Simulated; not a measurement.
**Single-point calculation of CsO$_{2}$**

CsO$_{2}$ (I4/mmm, 3 atoms in the cell), set up with DFT, LDA, all-electron LAPW, scalar-relativistic.

The structure derives from a Materials Project entry. It belongs to a series of runs on one base structure; here: shortest bond scaled by 0.7, LAPW.

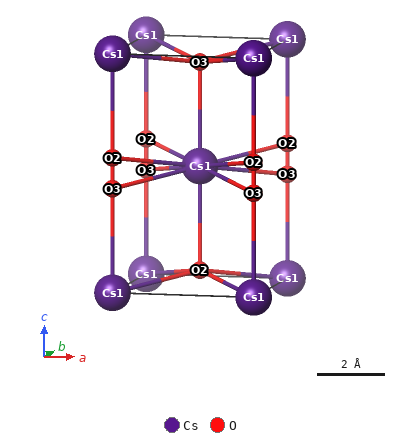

Figure 1. The structure as given in the input (ball-and-stick view of the cell 2 times as large as that of the calculation, set on its symmetry axes, seen slightly off an axis; atoms are numbered from 1 in the order of the input). Near neighbours in the crystal (not all of them lie inside the picture): Cs has 10 O at 3.12 to 3.16 Å; O has 5 Cs at 3.12 to 3.16 Å and 1 O at 0.94 Å.

Input file:
```yaml
crystal:
  lattice:
    - [-2.1827633452, 2.1827633452, 3.6269298108]
    - [2.1827633452, -2.1827633452, 3.6269298108]
    - [2.1827633452, 2.1827633452, -3.6269298108]
  atoms:
    - { symbol: Cs, position: [0.0, 0.0, 0.0] }
    - { symbol: O, position: [0.564637734, 0.564637734, 0.0], spin: 1.0 }
    - { symbol: O, position: [0.435362266, 0.435362266, 0.0], spin: 1.0 }
magnetization:
  spin_polarized: true
kpoints:
  mp_grid: { grid: [9, 9, 9] }
scf:
  occupations: { method: fermi_dirac, width: 0.05 }
hamiltonian:
  xc: lda
  pseudopotentials: { kind: all_electron, lapw: { basis_error: 0.001 } }
output:
  forces: true
  stress: true
  eigenvalues: true
  populations: true
```

Hardware: 1 thread of Arm Neoverse V2, 24 GiB of memory available, shared host.

Launch command:
```bash
dft run input.yaml --threads 1 --pin off --max-ram 3072MiB --backend cpu --events-out ev --progress --plain --runs-dir out
```

Output:
```
Cs: projections on atomic orbitals take those of the free atom 1s2 2s2 2p6 3s2 3p6 3d10 4s2 4p6 4d10 5s2 5p6 6s1, of charge +0.00 (hamiltonian.pseudopotentials.projection_atoms)
O: projections on atomic orbitals take those of the free atom 1s2 2s2 2p4, of charge +0.00 (hamiltonian.pseudopotentials.projection_atoms)
LAPW: plane waves up to 19.379 Å⁻¹, error target 1.0e-3 eV per atom; small_component_spin mean_spin; O in spheres of 0.469 Å, 8 of its electrons in bands, Dirac shells []; Cs in spheres of 0.643 Å, 45 of its electrons in bands, Dirac shells [] (how accurate: hamiltonian.pseudopotentials.lapw.basis_error, Limitations)
Engine: dft, aarch64-unknown-linux-gnu
Pseudopotentials: kind: all_electron
Pseudopotential: Cs, LAPW, valence charge 45, lapw/all_electron/scalar/gaussian/Cs, Koelling and Harmon's equation, gaussian nucleus
Pseudopotential: O, LAPW, valence charge 8, lapw/all_electron/scalar/gaussian/O, Koelling and Harmon's equation, gaussian nucleus
Functional definition: SPW92
  exchange = slater_x
  correlation = pw_c
Error: memory limit exceeded: the `scf loop` phase needs 7.20 GiB against the run's memory maximum of 3.00 GiB; largest carriers: full-potential basis 5.38 GiB, wavefunctions 0.75 GiB, full-potential band sums 0.29 GiB, unmodelled-tail allowance 0.28 GiB, full-potential states 0.16 GiB; a smaller basis.ecutwfc or, where none is typed, a larger hamiltonian.pseudopotentials.lapw.basis_error lowers the `full-potential` rows, and so do fewer k-points and bands; a spill directory would not be enough: with 150 of 150 wavefunction blocks spilled the largest phase would still need 6.47 GiB
with nothing else changed it takes a maximum of at least 7.20 GiB, with nothing to spare, and 7.92 GiB leaves up to a tenth: --max-ram 7.92GiB where that set the maximum, else more of the term that did, and with no share typed, where 7.92 GiB is over 0.88 of the host's memory or its container's limit, a share of 0.88 or more that holds the maximum too (--max-ram-frac F), where one does; The budget is ten elevenths of this run's memory maximum, which was set by `override`, `--max-ram`. Only more of that lifts it, as far as the next of its terms, where there is one: `probe`, the memory found free on the host or within its container's limit (plus what this process already holds); `hard-limit-fraction`, `--max-ram-frac`'s share of the host's memory or its container's limit, at most the whole. Or run on fewer --threads (every phase holds memory for each worker), or reduce the deck (k-points, bands, cutoff, basis.xc_grid; a resume cannot: its deck is fixed); --dry-run prints the memory plan (there is none under scf.eigensolver.kind: dense, nor of a phonons: deck that is refused for the q-mesh of its integrals; under relax.cell it leaves out what runs after the relaxation; the manual's page Python interface lists what else it leaves out, under The engine at run.memory_plan())
```

Outcome:

| quantity | value |
| --- | --- |
| outcome | refused by the program |
| space group (tolerance 0.01 Å) | I4/mmm (139) |

Diagnosis:

The program refused the input: “memory limit exceeded: the `scf loop` phase needs 7.20 GiB against the run's memory maximum of 3.00 GiB; largest carriers: full-potential basis 5.38 GiB, wavefunctions 0.75 GiB, full-potential band sums 0.29 GiB, unmodelled-tail allowance 0.28 GiB, full-potential states 0.16 GiB …”

Time and hardware: the run behind this (3 atoms in its input) lasted 1.5 s of wall time on one thread of Arm Neoverse V2. The machine was shared with other jobs. The program was a development build.
